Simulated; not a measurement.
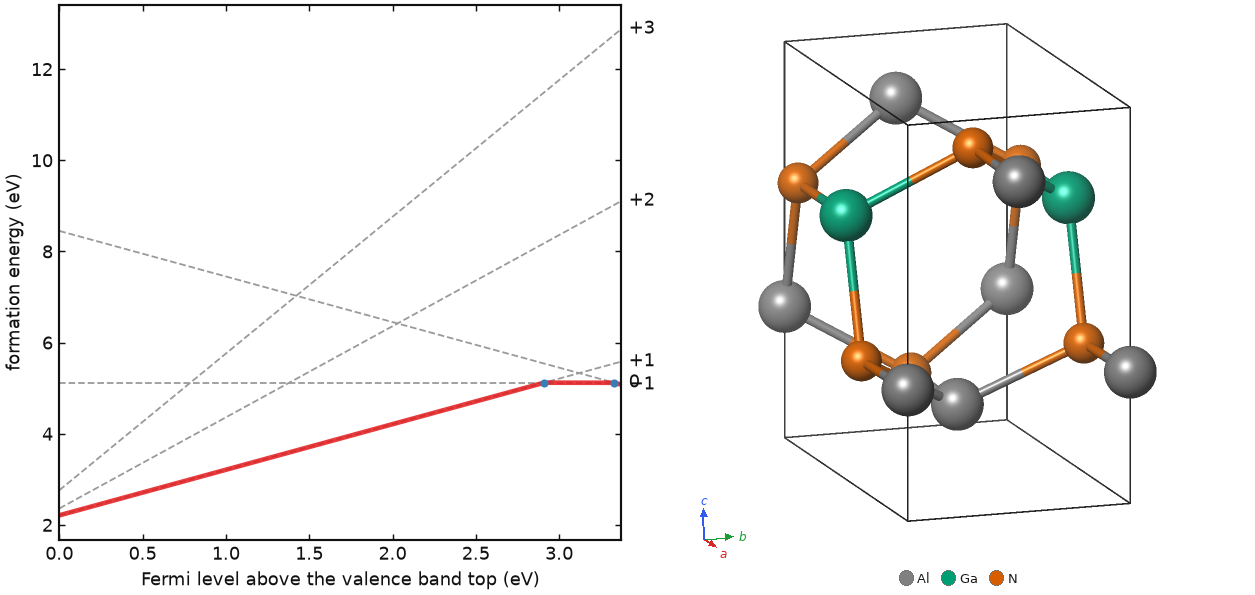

Plotted: formation energy of each charge state against the Fermi level for vacancy (removed N) in Al₃GaN₄. The thick line follows the lowest charge state; the axis spans the host's computed gap. The cell is drawn beside the plot.

The given structure:
```
CELL_PARAMETERS angstrom
5.08300 0.00000 -0.00020
0.00000 3.15110 0.00000
-0.00360 0.00000 5.45540
ATOMIC_POSITIONS crystal
Al 0.50020 0.50000 0.16730
Al 0.00070 0.50000 0.83500
Al 0.00090 0.00000 0.33150
Ga 0.49940 0.00000 0.66620
N 0.11010 0.00000 0.66630
N 0.12280 0.50000 0.16720
N 0.62580 0.50000 0.84120
N 0.62370 0.00000 0.32530
```

How it was computed, with an electronic-structure code: charge states of a point defect in a periodic supercell, each relaxed, energies over the elements' standard states with the Fermi level at the host's valence band top, point-charge and potential alignment terms added, no band filling term, levels over that top; plane waves with PAW datasets; energies extrapolated to zero smearing. Level: PBE, allowed.

- host atoms in supercell: 32
- wave cutoff: 420 eV
- k mesh: 2×2×2
- occupations: Gaussian
- smearing width: 0.01 eV
- k shift: (0.5, 0.5, 0.5) (mesh steps)
- start displacement: 0 Å
- defect kind: vacancy
- removed element: N
- defect place: (0.1101, 0, 0.6663) (fraction of the host cell vector)
- host gap: 3.374 eV
- static dielectric xx yy zz: (10.14, 8.78, 8.82)

Question: Where do the charge transition levels lie?

Answer: The stable charge changes at 2.91 eV (+1/0) and 3.33 eV (0/−1) above the valence band top.

Question: Which charge is stable in p-type, intrinsic and n-type conditions?

Answer: Of the charges run, the lowest is +1 at the valence band top, +1 at mid-gap and −1 at the conduction band bottom, 3.37 eV higher.

Limits of the calculation: a crossing between the sampled k points may be missed; charged cell in a neutralising background; coarse k mesh; potential alignment in doubt; small supercell; symmetry that the supercell leaves at the site kept.

Wall time of the runs: PBE single point (32 atoms), 3.3 s on 4 threads of Intel Xeon Platinum 8488C (Sapphire Rapids); PBE relaxation (5 runs, 31 atoms), 26 s to 1.9 min each on 4 threads of Arm Neoverse V2. Launch command: `dft run input.yaml --threads 4 --pin off --max-ram 10240MiB --backend cpu --events-out ev --progress --plain --runs-dir out`. Each time covers all that its run computed. The machines were shared, and the program was a development build.
